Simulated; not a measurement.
# CaZnF$_{4}$: what the fields show

```
CELL_PARAMETERS angstrom
5.25601 0.00000 0.00000
0.00000 5.25601 0.00000
0.00000 0.00000 10.98559
ATOMIC_POSITIONS crystal
Ca 0.00000 0.00000 0.50000
Ca 0.50000 0.50000 0.00000
Ca 0.50000 0.00000 0.25000
Ca 0.00000 0.50000 0.75000
Zn 0.00000 0.00000 0.00000
Zn 0.50000 0.50000 0.50000
Zn 0.00000 0.50000 0.25000
Zn 0.50000 0.00000 0.75000
F 0.25953 0.17950 0.08929
F 0.75953 0.67950 0.58929
F 0.32050 0.25953 0.83929
F 0.82050 0.75953 0.33929
F 0.24047 0.32050 0.58929
F 0.74047 0.82050 0.08929
F 0.17950 0.24047 0.33929
F 0.67950 0.74047 0.83929
F 0.74047 0.32050 0.16071
F 0.24047 0.82050 0.66071
F 0.67950 0.24047 0.41071
F 0.17950 0.74047 0.91071
F 0.25953 0.67950 0.16071
F 0.75953 0.17950 0.66071
F 0.32050 0.75953 0.41071
F 0.82050 0.25953 0.91071
```

Space group I4₁/a.

The calculation used DFT r2SCAN, scalar-relativistic, plane waves, PAW.

The density is the valence pseudo-density of a PAW calculation; it isn't the true density close to the nuclei.

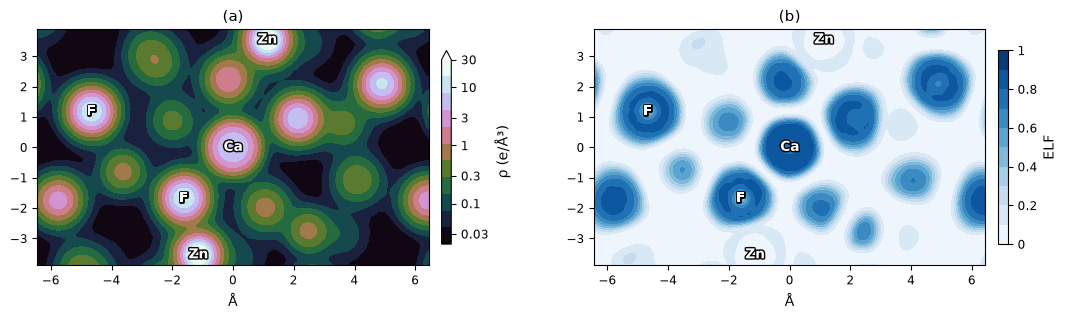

Figure 1. (a) valence charge density (pseudo); (b) ELF on the (111) plane of the conventional cell.

### Interpret the plot.

The section cuts through Ca, Zn and F sites. Atoms just off the plane (Ca, 0.9 Å away, Zn, 0.9 Å away and F, 0.3 Å away) can leave unmarked features too. Zn–F (1.93 Å): ρ at the midpoint is about 0.57 e/Å³; the ELF peaks at about 0.80 in the valence shell of F, 0.6 Å from its nucleus, and is about 0.15 at the midpoint (no localised pair shows between them). Ca–F (2.32 Å): ρ is about 0.24 e/Å³ halfway; the ELF is about 0.05 at the midpoint: an ionic contact with no shared pair. Between the atoms the lowest density in this plane is 0.009 e/Å³. The features right at Ca lie inside the PAW spheres, where the map follows smoothed inner orbitals and isn't to be read closely.

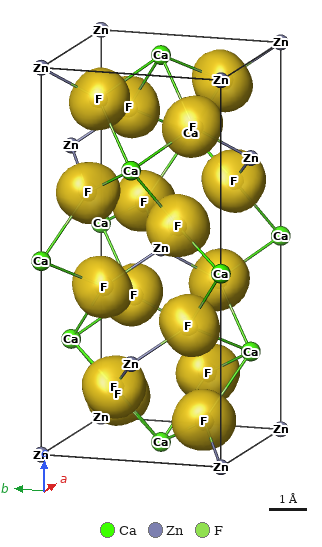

Figure 2. Isosurface of the ELF at 0.65 (yellow), seen at an oblique angle. Only the valence region is drawn (cores and ρ < 0.01 e/Å³ removed). Sticks mark near contacts.

### Describe the localisation domains.

The ELF exceeds this value in 16 regions wrapped around F (the valence shell of each), counted in one cell of 24 atoms. Any copies at cell faces, edges or corners count once.

### Metal or insulator at this level of theory?

It is gapped, with a Kohn–Sham gap of 6.1 eV on the k-point mesh, an upper bound to the gap of this method.

Timing: the r2SCAN cell relaxation behind this (12 atoms in its input) took 83 s of wall time on 8 threads of Intel Xeon Platinum 8175M (Skylake/Cascade Lake), with a peak memory of 1.8 GiB. Command: `dft run input.yaml --threads 8 --pin off --max-ram 24576MiB --backend cpu --events-out ev --progress --plain --runs-dir out`. The host was shared, and the program was a development build.
